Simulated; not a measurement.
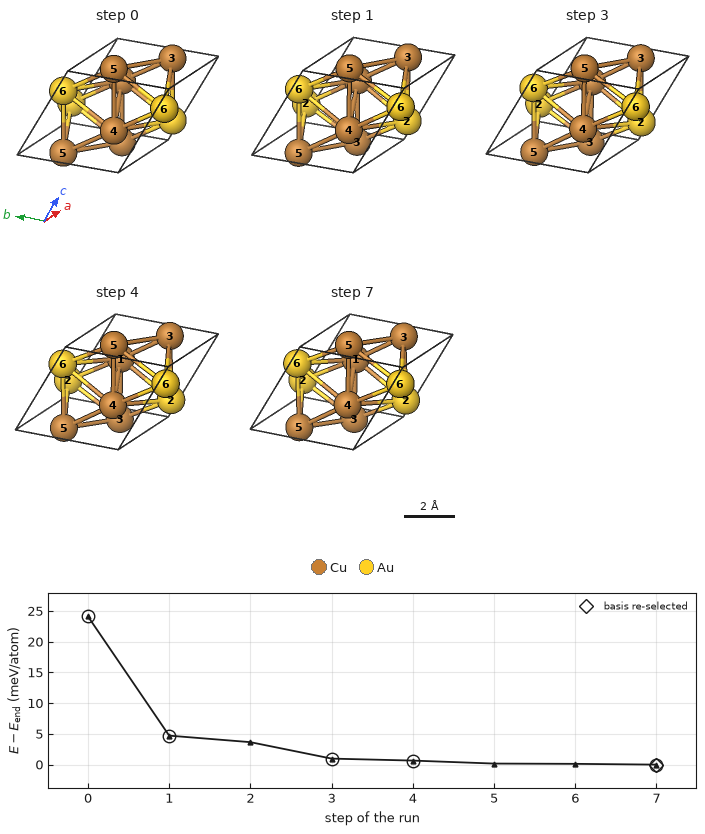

Frames of a relaxation of solid Cu2Au (set up in Cmcm), marked on the history of the run. A ball-and-stick model of the cell of the calculation, seen from a free direction.

Case: 2 of 6 Cu sites taken by Au, cell and atoms relaxed.

Method: DFT PBEsol, scalar-relativistic, plane waves, PAW. Settings: plane-wave cutoff 420 eV; k-point mesh 8 × 12 × 12; occupations gaussian; smearing width 0.1 eV; no spin polarisation; cell and atoms relaxed; force threshold 0.015 eV/Å; at most 60 steps.

What happens along the run?

Over 6 accepted moves (7 points after the start) the energy falls by 24.1 meV per atom. Largest force component: 1.1 eV/Å at the start, 0.0033 eV/Å at the end. Pressure: 4.83 GPa at the start and 0.01 GPa at the end. The SCF was repeated once at an unchanged geometry on a basis and grid sized afresh for the cell, which shifted the energy by 0.1 meV per atom at most. The largest moves relative to the cell, 0.15 Å, are those of Au2 and Au6. Au2 goes along −c. Largest moves by element: Au 0.15 Å, Cu 0.11 Å. The drawn cell changes as follows: a 4.341 → 4.365 Å (+0.6 %), b 4.565 → 4.656 Å (+2.0 %), c 4.565 → 4.485 Å (−1.8 %), α 120.0° → 118.8°; the volume changes by +2.0 %. Some distances before and after: Cu1–Cu3 2.636 → 2.855 Å, Au2–Au6 2.651 → 2.821 Å, Cu1–Cu5 2.651 → 2.750 Å, Cu1–Cu4 2.651 → 2.567 Å. The space group stays Cmcm (No. 63). The run took 4.1 min on 1 thread of Intel(R) Xeon(R) 6975P-C (Granite Rapids), with other jobs on the host, peak memory 1 GiB. Energy changes below include the shifts from bases selected anew. From step 0 to 1: Au atoms move most (0.07 Å), volume +2.7 %, energy −19.4 meV per atom. From step 1 to 3: Cu atoms move most (0.05 Å), volume −0.7 %, energy −3.7 meV per atom. From step 3 to 4: Cu atoms move most (0.02 Å), volume +0.4 %, energy −0.3 meV per atom. From step 4 to 7: Cu atoms move most (0.03 Å), volume −0.3 %, energy −0.7 meV per atom.

| step | E − E(0), meV/atom | largest force component, eV/Å | pressure, GPa | volume, Å³/atom | note |
| --- | --- | --- | --- | --- | --- |
| 0 | 0.00 | 1.0867 | 4.83 | 13.056 |  |
| 1 | -19.40 | 0.1389 | -0.65 | 13.412 |  |
| 2 | -20.46 | 0.1097 | -0.35 | 13.382 |  |
| 3 | -23.14 | 0.0218 | 0.28 | 13.311 |  |
| 4 | -23.46 | 0.0814 | -0.45 | 13.359 |  |
| 5 | -23.95 | 0.0122 | -0.11 | 13.326 |  |
| 6 | -24.00 | 0.0034 | 0.02 | 13.313 |  |
| 7 | -24.12 | 0.0033 | 0.01 | 13.313 | same geometry, new basis |
